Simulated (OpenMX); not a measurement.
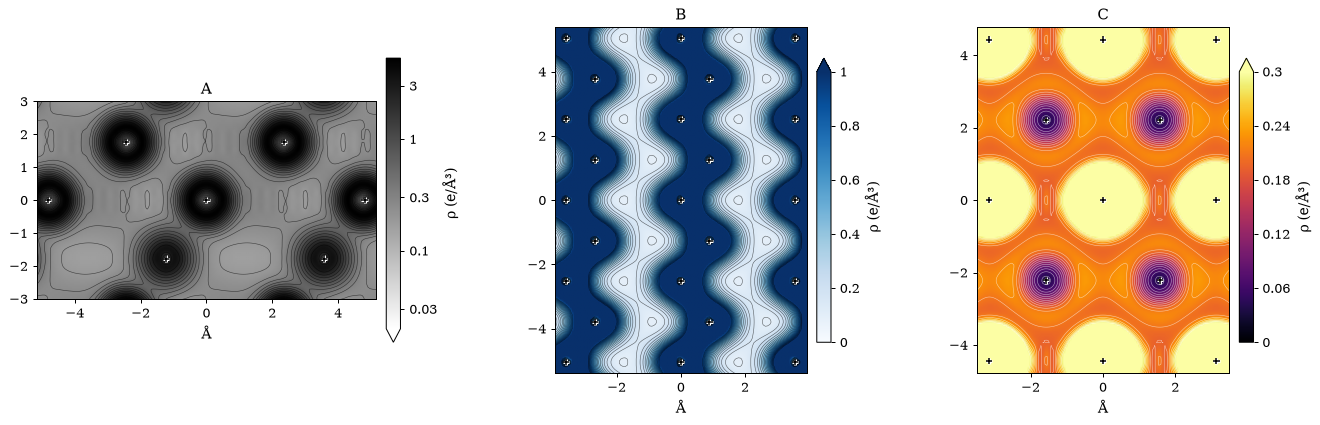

The valence charge density (pseudo) of 3 systems, each on a plane through atoms (crosses mark nuclei in the plane).

The calculation used OpenMX 3.8.5, Kohn-Sham DFT of a periodic cell, LDA, OpenMX 2013 LDA set.

System 1: Ta2N, the (110) plane of the conventional cell. Space group P-3m1; a cell that goes back to a database of computed crystals (as listed there, or changed since), not necessarily the ambient phase; not relaxed (largest force 0.3 eV/Å); computed pressure about −6 GPa in this cell.

```cif
data_structure
_symmetry_space_group_name_H-M 'P 1'
_symmetry_Int_Tables_number 1
_cell_length_a 3.0708
_cell_length_b 3.0708
_cell_length_c 4.8040
_cell_angle_alpha 90.000
_cell_angle_beta 90.000
_cell_angle_gamma 120.000
_cell_volume 39.23
loop_
_atom_site_label
_atom_site_type_symbol
_atom_site_fract_x
_atom_site_fract_y
_atom_site_fract_z
_atom_site_occupancy
Ta1 Ta 0.33333 0.66667 0.25471 1
Ta2 Ta 0.66667 0.33333 0.74529 1
N1 N 0.00000 0.00000 0.00000 1
```

System 2: TiAl, the (011̄) plane of the conventional cell. Space group Pm-3m; a cell that goes back to a database of computed crystals (as listed there, or changed since), not necessarily the ambient phase.

```
Ti Al
1.0
     3.13610    0.00000    0.00000
     0.00000    3.13610    0.00000
     0.00000    0.00000    3.13610
Ti Al
1 1
Direct
  0.00000 0.00000 0.00000
  0.50000 0.50000 0.50000
```

System 3: C, the (011) plane of the conventional cell. Space group Fd-3m; spin-polarised.

Which map belongs to which system?

Answer. Panel A is system 1, Ta2N: the plane holds Ta and N. Ta–N (2.15 Å): ρ at the midpoint is about 0.6 e/Å³. Panel B is system 3, C: the plane holds C. C–C (1.54 Å): ρ is about 1.6 e/Å³ halfway. Panel C is system 2, TiAl: the plane holds Ti and Al. Ti–Al (2.72 Å): ρ is about 0.21 e/Å³ halfway.

Time and hardware: 3 timed runs behind this (inputs of 2 to 3 atoms) took 61 s to 3.6 min of wall time each, on one thread of Arm Neoverse V1 or Arm Neoverse V2. Of these: LDA single point, 61 s. The hosts were shared with other jobs, which can slow a run.
